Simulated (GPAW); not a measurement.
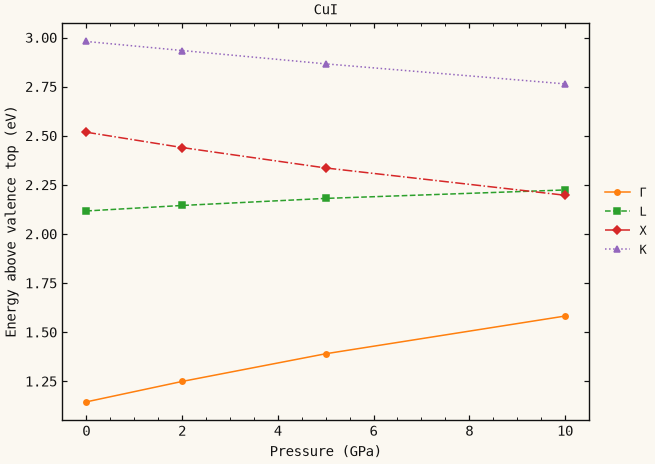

Lowest conduction level at each named k point, counted from the valence-band top at Γ.

System: zincblende CuI, space group F-43m (No. 216), 2 atoms in the primitive cell. Cell and atoms are relaxed at each pressure; at 0 GPa, cubic a = 5.974 Å. Method: PBEsol, PAW data sets generated in the run's folder for this functional, no spin polarisation, no spin-orbit coupling, 8×8×8 k mesh, 600 eV cutoff (GPAW 26.7.0).

How does each level move from 0 GPa to 10 GPa?

Answer. Γ rises by 0.44 eV, L rises by 0.10 eV, X falls by 0.32 eV and K falls by 0.22 eV.

What are the pressure coefficients?

Answer. Straight lines through the points have slopes of +43 at Γ, +11 at L, −32 at X and −22 at K (meV per GPa).

Which of these conduction levels is lowest, and does that change?

Answer. The lowest is the one at Γ, over the whole range, so among these points the gap stays direct.

The values:
| pressure | Γ (eV) | L (eV) | X (eV) | K (eV) | volume (Å³/atom) |
| --- | --- | --- | --- | --- | --- |
| 0 GPa | 1.15 | 2.12 | 2.52 | 2.98 | 26.65 |
| 2 GPa | 1.25 | 2.15 | 2.44 | 2.93 | 25.69 |
| 5 GPa | 1.39 | 2.18 | 2.34 | 2.87 | 24.52 |
| 10 GPa | 1.58 | 2.22 | 2.20 | 2.76 | 23.11 |

Later steps reuse the first step's grids. Spin-orbit coupling is left out, which matters for I. LDA, GGA and most meta-GGA functionals understate gaps.

Timing: 4 timed runs behind this (PBEsol cell relaxation; inputs of 2 atoms) needed 74 s to 1.7 min of wall time each, on one thread of Intel Xeon Platinum 8259CL (Skylake/Cascade Lake). The hosts were shared with other jobs, which can slow a run.
